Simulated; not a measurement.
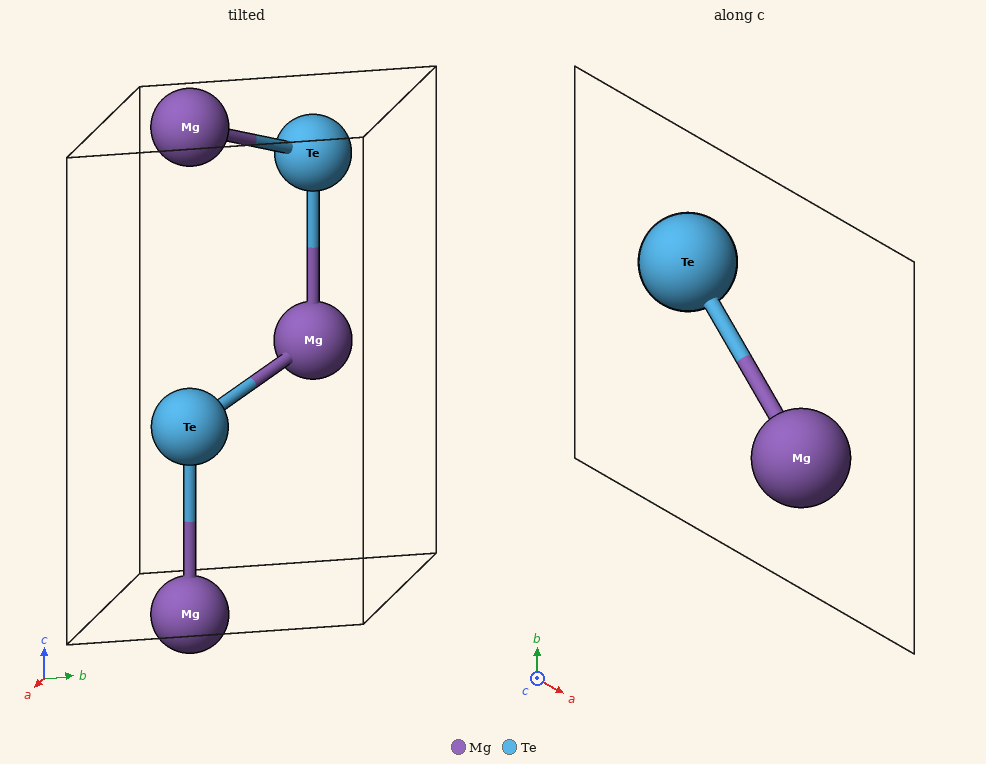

Crystal structure, ball-and-stick style, seen slightly off an axis and along the c axis. Atoms at the boundary of the conventional unit cell (the box) are drawn once for each face, edge or corner they touch. Cell: a = 4.57 Å, b = 4.57 Å, c = 7.41 Å, α = 90.00°, β = 90.00°, γ = 120.00°.

Note that this is a structure as deposited in the Crystallography Open Database, scaled to 103.4 % of the listed volume, and that it hasn't been relaxed. It went into a calculation with the program.

Question: Describe the arrangement of the atoms.

Answer: The solid is MgTe. Its lattice is primitive hexagonal, its space group P6_3mc (No. 186). The structure type is wurtzite. Atoms per cell: 4 (2 Mg, 2 Te). Each Mg has four Te in a tetrahedral arrangement at about 2.8 to 2.9 Å. The Te atoms are each bonded to four Mg in a tetrahedral arrangement at about 2.8 to 2.9 Å. The bonds build a three-dimensional framework.

The numbers come from DFT, PAW plane waves, LDA, spin-orbit, using an energy cutoff of 420 eV, k-points about 0.23 Å⁻¹ apart, Fermi-Dirac smearing of 0.021 eV, no moments seeded, so the run stays non-magnetic, spinor wavefunctions.

Question: What does the calculation say: metal or gapped?

Answer: A semiconductor at this level, with a gap of 1.94 eV on the k-mesh.

Question: Predict the Bader charges.

Answer: Mg +1.50 e; Te -1.50 e.

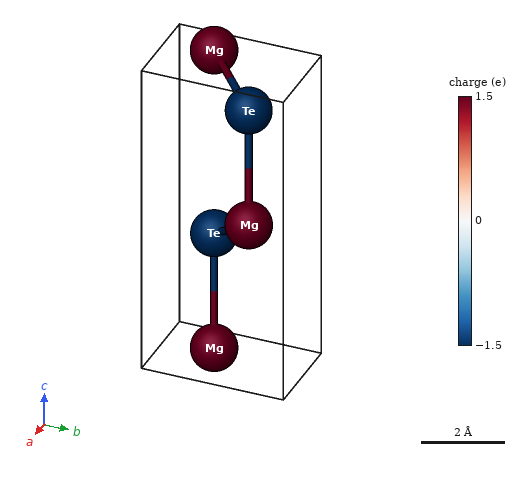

The atoms coloured by those charges. The run's cell of 4 atoms is drawn, so axes and origin can differ from the first picture.

Question: Is this an equilibrium geometry for the method given?

Answer: No. The largest force is 0.20 eV/Å, on Mg and Te. The pressure is -1.3 GPa, so the cell would contract. The stress isn't hydrostatic: its largest component is 1.9 GPa in size.

Timing: the run behind this (4 atoms in its input) took 94 s of wall time on 2 threads (processor not recorded). The program was a development build.
